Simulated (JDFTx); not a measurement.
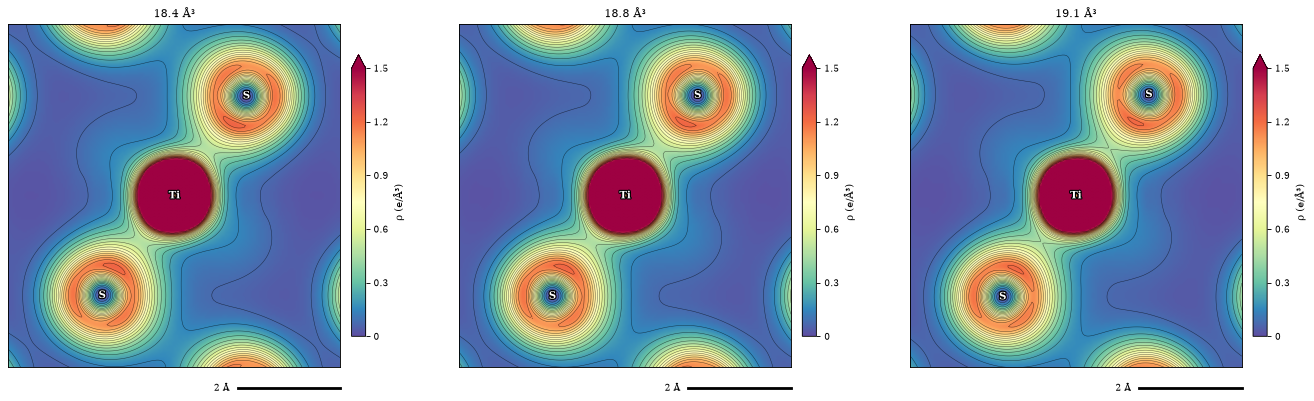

TiS2. The valence charge density (pseudo) of cells scaled evenly to different volumes (given per atom above each panel), on the (110) plane of each (indices in the axes of the cell below), at one length scale and on one colour scale.

Level of theory: Kohn-Sham DFT of a periodic cell, PBEsol, PseudoDojo-SR-PBEsol-0.4.1-standard in JDFTx 1.7.0 (patched build).

Core electrons are replaced by pseudopotentials, and the valence fields are smoothed inside the atomic spheres.

The largest cell:

```yaml
crystal:
  lattice:
    - [3.45690, 0.00000, 0.00000]
    - [-1.72845, 2.99376, 0.00000]
    - [0.00000, 0.00000, 5.76994]
  atoms:
    - { symbol: Ti, position: [0.00000, 0.00000, 0.00000] }
    - { symbol: S, position: [0.66667, 0.33333, 0.75000] }
    - { symbol: S, position: [0.33333, 0.66667, 0.25000] }
```

| volume (Å³/atom) | Ti–S contact in the plane (Å) | ρ at its midpoint (e/Å³) | pressure (GPa) | 
| --- | --- | --- | --- |
| 18.37 | 2.398 | 0.496 | 0.4 | 
| 18.76 | 2.414 | 0.484 | −1.7 | 
| 19.14 | 2.431 | 0.472 | −3.6 | 
| 19.52 | 2.447 | ? | ? | 
| 19.90 | 2.463 | 0.449 | −6.8 | 

Estimate the missing row, and compare with the calculation.

Answer. Over the known rows ln ρ falls by 1.53 per Å of Ti–S distance (a least-squares line), which gives 0.460 e/Å³ at 2.447 Å; the calculation gives 0.460 e/Å³. For the pressure, a straight line in volume between the neighbouring rows gives −5.2 GPa; the calculation gives −5.3.

Cost: 5 timed runs behind this (PBEsol equation of state; inputs of 3 atoms) needed 4.2 to 5.2 min of wall time each (median 4.5 min), on one thread of Intel Xeon Platinum 8259CL (Skylake/Cascade Lake). Launch command: `jdftx -c 1 -i TiS2.in -o TiS2.out`. The hosts were shared with other jobs, which can slow a run.
